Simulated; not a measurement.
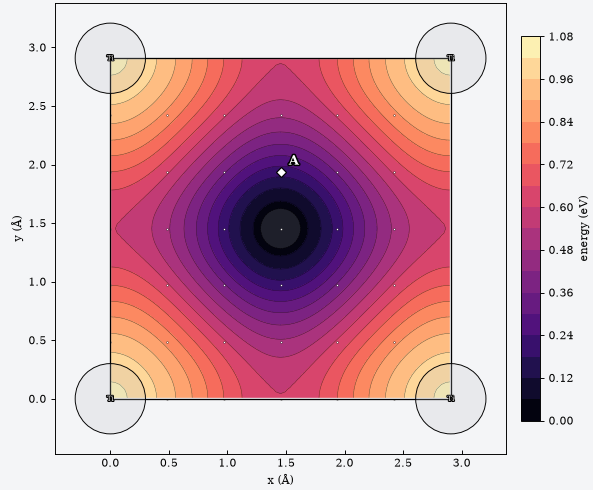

Si on a Ti(100) slab cut from the Fm-3m phase, its upper half relaxed before the scan (3 atoms of substrate and one adsorbate in a 1 × 1 cell). Si is moved over the surface cell; relaxed at each place: the height of the adsorbate's atoms; substrate rigid; the origin of the map has the adsorbate above Ti3. Places are given modulo a cell vector. The map is drawn in real space over the plane of the surface. The grid has 6 × 6 points; 10 points were computed and 26 follow by symmetry. Energies: eV, counted from the lowest grid point. With one adsorbate in each 1 × 1 cell, its nearest image is 2.9 Å away, so neighbouring adsorbates interact. All numbers below come from DFT PBE, scalar-relativistic, plane waves, PAW. Settings: cutoff 420 eV, k-mesh 9×9×1, gaussian smearing 0.1 eV, no spin polarisation.

The picture shows filled contours, dots at the grid points, labelled circles for the atoms of the top layer and small ones for the second layer, the outline of one cell of the plane, the point A. Between grid points the surface is interpolated.

Is A at rest? If not, where is it pushed?

Answer. A, at (3/6, 4/6) of the cell vectors, is not a stationary point. The computed force is 0.66 eV/Å in the plane, pointing down in the picture (components 0.00 and −0.66 eV/Å).

PAW datasets: the set soft_1.

Timing: the run behind this (4 atoms in its input) took 6.4 min of wall time on one thread of Arm Neoverse V1. Launch command: `dft run input.yaml --threads 1 --pin off --max-ram 3072MiB --backend cpu --events-out ev --progress --plain --runs-dir out`. The host was shared, so the time is rough. The program was a development build.
